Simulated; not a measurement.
# MnGaGe (P4/nmm): notebook

One crystal, MnGaGe, is run at these levels: LDA, r2SCAN; tasks: relaxation of cell and atoms.

All numbers are computed with an electronic-structure code; they aren't measurements. Logs are shortened: lines on timing, memory, paths and dates and some standing lists are left out, and cuts for length are marked.

### Step 1. The crystal as given

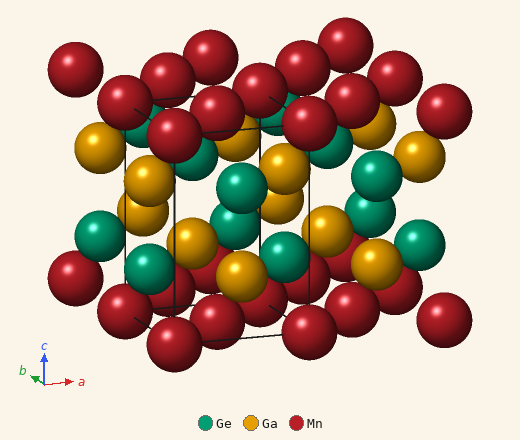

The structure, seen slightly off an axis (germanium teal, gallium amber, manganese red).

The cell is a database's computed one.

### Step 2. Relaxation of cell and atoms, LDA, collinear spin, ferromagnetic start

input.yaml

```yaml
crystal:
  lattice:
    - [3.945957, 0.0, 0.0]
    - [0.0, 3.945957, 0.0]
    - [0.0, 0.0, 5.910882]
  atoms:
    - { symbol: Ge, position: [0.5, 0.0, 0.719053] }
    - { symbol: Ge, position: [0.0, 0.5, 0.280947] }
    - { symbol: Ga, position: [0.5, 0.0, 0.296227] }
    - { symbol: Ga, position: [0.0, 0.5, 0.703773] }
    - { symbol: Mn, position: [0.5, 0.5, 0.0], spin: 4.0 }
    - { symbol: Mn, position: [0.0, 0.0, 0.0], spin: 4.0 }
hamiltonian:
  xc: lda
  pseudopotentials: { kind: paw }
magnetization:
  spin_polarized: true
kpoints:
  mp_grid: { grid: [7, 7, 5] }
scf:
  occupations: { method: fermi_dirac, width: 0.05 }
output:
  forces: true
  stress: true
  eigenvalues: true
relax:
  f_tol: 0.01
  max_steps: 40
  cell: { stress_tol: 0.05 }
```

Potentials or basis: built-in PAW.

Command:

```bash
$ dft run input.yaml --threads 2 --pin off --max-ram 5632MiB --backend cpu --events-out ev --progress --plain --runs-dir out
```

Standard output:

```text
Warning: RAYON_NUM_THREADS=2 ignored (pool sized by the plan → 2); use --threads N
Engine: dft, aarch64-unknown-linux-gnu
Pseudopotentials: kind: paw
Pseudopotential: Ge, paw, valence charge 14, recommended cutoff 420 eV (normal), Ge.paw
Pseudopotential: Ga, paw, valence charge 13, recommended cutoff 420 eV (normal), Ga.paw
Pseudopotential: Mn, paw, valence charge 15, recommended cutoff 420 eV (normal), Mn.paw
Functional definition: SPW92
  exchange = slater_x
  correlation = pw_c
Crystal: 6 atoms, lattice volume = 92.036 Å³
Basis set: ecut = 420 eV, 1803 PW (Γ)
Bands: 56, of which v1, the nominal top of the filled ones, is band 42 counted from 1 (41 counted from 0)
Symmetry: 16 space group operations
Space group: P4/nmm (ITA 129), of the structure as read, at distance tolerance 4.5e-5 Å
Magnetic group: BNS 129.411 (UNI 1071), of the structure as read, at distance tolerance 4.5e-5 Å
k-points: 30 of 245
Non-local potential: Ge, projectors of the file, l = 0: 2, l = 1: 2, l = 2: 3, l = 3: 1
Non-local potential: Ga, projectors of the file, l = 0: 2, l = 1: 2, l = 2: 3, l = 3: 1
Non-local potential: Mn, projectors of the file, l = 0: 3, l = 1: 2, l = 2: 3, l = 3: 1
PAW form: soft (Blöchl's): semilocal exchange-correlation on the pseudo side does not see the compensation charge
PAW frozen core: Ge, regenerated for the run's functional, and the local potential with it (the file was generated under x = pbe(κ = 0.804, μ = 0.2195149727645171), c = pbe(β = 0.06672455060314922))
PAW frozen core: Ga, regenerated for the run's functional, and the local potential with it (the file was generated under x = pbe(κ = 0.804, μ = 0.2195149727645171), c = pbe(β = 0.06672455060314922))
PAW frozen core: Mn, regenerated for the run's functional, and the local potential with it (the file was generated under x = pbe(κ = 0.804, μ = 0.2195149727645171), c = pbe(β = 0.06672455060314922))
PAW one-centre angular grid: Ge, 590 points (default); XC on 64 Gauss nodes
PAW one-centre angular grid: Ga, 590 points (default); XC on 64 Gauss nodes
PAW one-centre angular grid: Mn, 590 points (default); XC on 64 Gauss nodes
Initial density: superposition of atomic densities (chi_scale 0.1, normalization cell)
Starting moments: Σ|m| = 8 μB on 2 of 6 sites
Initial wavefunctions: pseudopotential atomic-orbital guess
Functional: x = slater, c = lda
iter 1 solved again at ethr=2.22e-3 eV; its pass at ethr=3.10e-3 eV (dr2=1.87e0 eV) is discarded
SCF iter   1: F=—  HF=-23525.959776 eV  |F-HF|=—  |Δ(HF+E_count)|=         —  Δρ=3.66e-2 (↑3.66e-2 ↓2.73e-2)  dr2=1.88e0  dr2_m=6.00e-1  M=6.238 μB ∫|m|=6.966 μB  β_m=0.30  ethr=2.22e-3  ⟨swp⟩=1.4  Hψ=14954  notcnv=0
Mixer restart at iter 1: flushing history
preconditioner: auto → Kerker (q_TF=auto, 2.687 Å⁻¹)  [metal: Δε(μ)=0.007 eV  Ē_g=17.196 eV  σ=0.050 eV  W_gap=0.04  n_scr=36 (ndim 8)  ℏωp=31.9 eV  f_vac=0.000  D(μ)=3.71/eV (n_scr^D=36)]
spin=Collinear: Kerker preconditioning applied to the charge; magnetization (m = ρ↑ − ρ↓) channel mixes plain (no charge-response kernel on spin).
SCF iter   2: F=—  HF=-23526.316598 eV  |F-HF|=—  |Δ(HF+E_count)|=   3.57e-1  Δρ=2.87e-2 (↑2.19e-2 ↓2.87e-2)  dr2=1.81e0  dr2_m=3.98e-1  M=5.990 μB ∫|m|=6.820 μB  β_m=0.65  ethr=2.22e-3  ⟨swp⟩=2.0  Hψ=4159  notcnv=0  defer=1
SCF iter   3: F=—  HF=-23527.692367 eV  |F-HF|=—  |Δ(HF+E_count)|=    1.38e0  Δρ=2.86e-2 (↑1.30e-2 ↓2.86e-2)  dr2=1.88e0  dr2_m=2.96e-1  M=5.489 μB ∫|m|=6.408 μB  β_m=0.24  ethr=2.16e-3  ⟨swp⟩=2.2  Hψ=4195  notcnv=0  defer=1
SCF iter   4: F=—  HF=-23528.168011 eV  |F-HF|=—  |Δ(HF+E_count)|=   4.76e-1  Δρ=1.96e-2 (↑1.96e-2 ↓1.79e-2)  dr2=7.14e-1  dr2_m=2.56e-1  M=5.128 μB ∫|m|=5.991 μB  β_m=0.51  ethr=2.16e-3  ⟨swp⟩=2.1  Hψ=4455  notcnv=0  defer=284
SCF iter   5: F=—  HF=-23528.371619 eV  |F-HF|=—  |Δ(HF+E_count)|=   2.04e-1  Δρ=1.30e-2 (↑1.30e-2 ↓5.13e-3)  dr2=1.22e-1  dr2_m=5.42e-2  M=4.505 μB ∫|m|=5.233 μB  β_m=0.64  ethr=8.51e-4  ⟨swp⟩=3.3  Hψ=5560  notcnv=0  defer=292
SCF iter   6: F=—  HF=-23528.315857 eV  |F-HF|=—  |Δ(HF+E_count)|=         —  Δρ=1.68e-2 (↑1.68e-2 ↓4.20e-3)  dr2=1.95e-1  dr2_m=8.02e-2  M=3.942 μB ∫|m|=4.474 μB  β_m=0.64  ethr=1.45e-4  ⟨swp⟩=2.7  Hψ=6079  notcnv=0  defer=291
Mixer restart at iter 6: flushing history
[... 98 lines left out ...]
SCF 6 converged in 11 iterations: F = -23528.759891 eV  dr2 = 1.74e-11
relax step   6: F+E_penalty+E_count = -23528.75989126 eV  Δ(F+E_penalty+E_count) = +2.078e-3 eV  max|allowed force component| = 1.468e-3 eV/Å  Δτ_max = 0.0000 Å  P = -0.008 GPa  Ω = 83.854 Å³  stress off target by 1.14e-2 GPa  SCF on the basis re-selected at this cell (its energy is not comparable with the rows above)  (11 SCF iters)
basis re-selected at this cell: Δ(F+E_penalty+E_count) = +2.078e-3 eV, ΔP = -0.005 GPa vs the last step (what re-selecting the basis moved, of the pressure what is left beyond the Pulay correction that the steps carried, after the strain that the cell walked since its last selection, with what the two solves' SCF thresholds leave and, on support functions, any second-order correction that the steps lacked; it is no measure of the basis error at this ecutwfc). This SCF's stress stands 1.14e-2 GPa from its target on what of the cell is left free (relax.cell.stress_tol is 5.00e-2 GPa) and its largest allowed force component is 1.47e-3 eV/Å (relax.f_tol is 1.00e-2 eV/Å): within both
SCF converged after 11 iterations
Magnetization: 3.0525 μB (43.5262 up, 40.4738 down)
Absolute magnetization: 3.3816 μB (∫|ρ↑−ρ↓|, with the PAW one-centre terms)
Spin contamination: 0.0716 ħ² per cell (⟨S²⟩ above its minimum at these occupations)
Per-site moments (μB) at R_I (Å): [(-0.034066502675542835, 1.0137468419691453), (-0.0340665026755424, 1.0137468419691449), (-0.01081495642507506, 1.0137468419691453), (-0.01081495642507475, 1.0137468419691449), (1.5087208804020755, 1.018243269452956), (1.5087208804020755, 1.018243269452956)]
Free energy (F): -23528.759891 eV
Harris-Foulkes:  -23528.759891 eV  (|F-HF|=2.55e-11)
Internal energy: -23528.721092 eV  (E = F + TS)
E sigma→0 (E₀):  -23528.740491 eV
Entropy (-TS):   -0.038800 eV (-6.467 meV/atom)
Fermi energy:    14.644730 eV
--- Per-component energies (eV) ---
  E_band       = -558.341737
  E_kinetic    = 1086.161856
  E_local      = -11551.852206  (includes V_loc(G=0)·N_el)
  E_nonlocal   = 2187.310623
  E_hartree    = 5165.089389
  E_xc         = -523.107851
  E_vxc        = -550.093826  (∫ρ·V_xc dr)
  E_paw        = -10193.252300  (= ΣΔE_a)
  E_vpaw       = -2060.047795  (= ΣTr[D̂ρ^β])
  E_aug_tail   = 0.000415  (compensation charges beyond the density's cutoff)
  E_ewald      = -9707.112536
  E_core_change = 8.041518  (= ΣΔE_core)
  E_smearing   = -0.038800  (= −TS)
  E_closure    = -0.000000  (closes the sum)
  Σ components = -23528.759891   (vs F -23528.759891, Δ=0.00e0)
--- Forces (eV/Å), atoms counted from 1 ---
  atom   1  Ge     0.00000000     0.00000000     0.00146825
  atom   2  Ge     0.00000000     0.00000000    -0.00146825
  atom   3  Ga     0.00000000     0.00000000    -0.00074668
  atom   4  Ga     0.00000000     0.00000000     0.00074668
  atom   5  Mn     0.00000000     0.00000000    -0.00000000
  atom   6  Mn     0.00000000     0.00000000     0.00000000
  max |Σ_I F_I| component: 0.00e0 eV/Å
--- Stress (GPa, compression-positive) ---
       -0.006525       0.000000       0.000000
        0.000000      -0.006525       0.000000
        0.000000       0.000000      -0.011350
  P = ⅓ Tr σ = -0.0081 GPa (-0.081 kbar)
--- Band table (eV; the first three rows and the last of 60) ---
  k-point 0 ↑: bands = ["-64.4193", "-64.3853", "-33.6549", "-33.6549", "-33.5267", "-33.5054", "-33.5054", "-33.4893", "-9.9943", "-9.9861", "-9.9838", "-9.9773", "-9.9505", "-9.9505", "-9.9433", "-9.9421", "-9.9421", "-9.9371", "-0.4727", "-0.4217", "-0.3866", "-0.3812", "-0.3650", "-0.3650", "-0.3541", "-0.3398", "-0.3345", "-0.3345", "1.7498", "5.3857", "7.9082", "8.6171", "10.8828", "10.8828", "11.7558", "11.7558", "11.7941", "12.4175", "13.2251", "13.3482", "13.5285", "13.5285", "14.2523", "14.5625", "15.2863", "17.9417", "17.9417", "18.8148", "19.1331", "19.9790", "19.9790", "20.1140", "20.7168", "21.2364", "21.2364", "24.7665"]
  k-point 1 ↑: bands = ["-64.4193", "-64.3853", "-33.6549", "-33.6549", "-33.5267", "-33.5054", "-33.5054", "-33.4893", "-9.9935", "-9.9869", "-9.9832", "-9.9779", "-9.9506", "-9.9506", "-9.9426", "-9.9421", "-9.9421", "-9.9370", "-0.4638", "-0.4186", "-0.3897", "-0.3793", "-0.3650", "-0.3650", "-0.3560", "-0.3447", "-0.3344", "-0.3344", "1.9374", "4.5945", "8.3524", "9.2598", "10.6387", "10.6387", "11.7944", "11.8393", "12.1830", "12.1830", "13.1474", "13.3940", "13.5341", "13.5341", "14.2522", "15.2863", "15.4363", "17.0316", "17.0316", "18.4904", "18.5910", "19.7301", "20.2031", "20.8708", "20.8708", "21.7613", "21.7613", "24.4849"]
  k-point 2 ↑: bands = ["-64.4193", "-64.3853", "-33.6549", "-33.6549", "-33.5268", "-33.5054", "-33.5054", "-33.4893", "-9.9915", "-9.9889", "-9.9820", "-9.9791", "-9.9506", "-9.9506", "-9.9420", "-9.9420", "-9.9414", "-9.9368", "-0.4464", "-0.4109", "-0.3971", "-0.3752", "-0.3651", "-0.3651", "-0.3601", "-0.3562", "-0.3343", "-0.3343", "2.4948", "3.4341", "8.5611", "10.4046", "10.4046", "10.6535", "11.3731", "11.7948", "12.7773", "12.7773", "12.7957", "13.4728", "13.5957", "13.5957", "14.2520", "15.2863", "15.9519", "15.9519", "16.7191", "17.0570", "18.0631", "19.2515", "20.2813", "21.8828", "21.8828", "23.0001", "23.0001", "23.4471"]
  k-point 29 ↓: bands = ["-62.7965", "-62.7947", "-32.1220", "-32.1141", "-31.9529", "-31.9509", "-31.9326", "-31.9245", "-9.9992", "-9.9990", "-9.9836", "-9.9835", "-9.9597", "-9.9593", "-9.9524", "-9.9520", "-9.9415", "-9.9413", "-0.4790", "-0.4788", "-0.3744", "-0.3728", "-0.3532", "-0.3496", "-0.3470", "-0.3456", "-0.3413", "-0.3411", "5.4940", "5.7622", "7.6204", "7.9924", "9.1245", "9.8070", "10.0360", "10.5487", "12.5002", "12.5563", "13.3365", "13.4571", "14.5795", "14.7083", "15.2967", "15.3125", "16.6602", "16.7377", "17.6280", "17.8820", "19.8443", "20.6514", "20.6770", "21.5477", "23.6159", "23.7326", "24.3168", "24.8904"]
--- Relaxed structure (5 steps of the walk, 5 accepted, 1 SCFs on fresh bases) ---
  F+E_penalty+E_count = -23528.75989126 eV   max|allowed force component| = 1.468e-3 eV/Å   (the final SCF, on the basis selected at the relaxed cell)
  cell:  # Å, volume = 83.8541 Å³
    - [3.857516442397236, 8.416092683493438e-35, 0.0]
    - [8.416092683493438e-35, 3.857516442397236, 0.0]
    - [0.0, 0.0, 5.635193041385314]
  atoms:
    - { symbol: Ge, position: [0.49999999999999994, -3.558893109535557e-36, 0.7266236187636378] }
    - { symbol: Ge, position: [3.8639410903528906e-35, 0.49999999999999994, 0.2733763812363623] }
    - { symbol: Ga, position: [0.49999999999999994, -3.558893109535557e-36, 0.29051289749911263] }
    - { symbol: Ga, position: [-2.237018525993778e-35, 0.49999999999999994, 0.7094871025008873] }
    - { symbol: Mn, position: [0.49999999999999994, 0.49999999999999994, 9.782654410271353e-20] }
    - { symbol: Mn, position: [-4.067306410897777e-36, 2.5420665068111125e-36, 9.782654410271353e-20] }
```

It took 1.8 min on 2 threads of Arm Neoverse V1, shared host; peak memory 0.57 GiB.

What came out:

- Free energy: -23528.7599 eV
- Relaxed volume: 13.98 Å³/atom
- Relaxed cell: a = 3.858 Å, b = 3.858 Å, c = 5.635 Å, α = 90.00°, β = 90.00°, γ = 90.00°
- Space group after relaxing (to 0.05 Å): P4/nmm (No. 129)
- Energy gained by relaxing: 61.2 meV/atom
- Ionic steps: 6
- Pressure after relaxing: 0.0 GPa
- Band gap on the k mesh: none (metal or under the smearing width)
- Net moment: 3.05 μB per cell
- Absolute moment: 3.38 μB per cell
- Site moments: Ge -0.03; Ga -0.01; Mn +1.51 μB

Step by step:
| step | energy change (eV) | largest force (eV/Å) | volume (Å³) |
| --- | --- | --- | --- |
| 1 | 0.0000 | 0.5537 | 92.04 |
| 2 | -0.3316 | 0.3692 | 84.68 |
| 3 | -0.3663 | 0.0815 | 83.14 |
| 4 | -0.3688 | 0.0542 | 83.88 |
| 5 | -0.3695 | 0.0015 | 83.85 |
| 6 | -0.3674 | 0.0015 | 83.85 |

Final structure:
```xyz
6
Lattice="3.8575 0.0000 0.0000 0.0000 3.8575 0.0000 0.0000 0.0000 5.6352" Properties=species:S:1:pos:R:3 pbc="T T T"
Ge    1.9288    0.0000    4.0947
Ge    0.0000    1.9288    1.5405
Ga    1.9288    0.0000    1.6371
Ga    0.0000    1.9288    3.9981
Mn    1.9288    1.9288    0.0000
Mn    0.0000    0.0000    0.0000
```

Levels at points of the mesh, in eV from the Fermi level:
Spin up:
```tsv
k point	band 40	band 41	band 42	band 43	band 44	band 45	band 46	band 47
(0.00, 0.00, 0.00)	-1.30	-1.12	-1.12	-0.39	-0.08	0.64	3.30	3.30
```
Spin down:
| k point | band 36 | band 37 | band 38 | band 39 | band 40 | band 41 | band 42 | band 43 | band 44 | band 45 |
| --- | --- | --- | --- | --- | --- | --- | --- | --- | --- | --- |
| (0.00, 0.00, 0.00) | -2.82 | -2.00 | -1.95 | -0.48 | -0.40 | -0.08 | 0.26 | 0.26 | 1.31 | 1.77 |

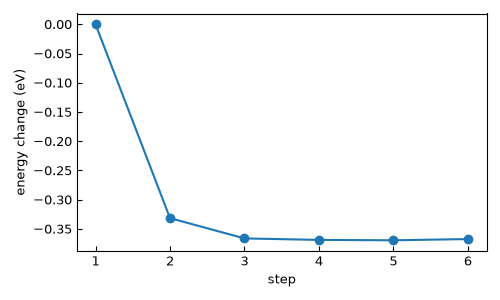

Energy along the run.

Caveat: the plane-wave basis is chosen anew once the cell has moved, so the energies of steps on either side of that aren't comparable; the PAW data sets come from PBE, with cores solved anew for the run's functional, which leaves a small shift of forces and pressure.

(Part 1 of 2 ends here.)
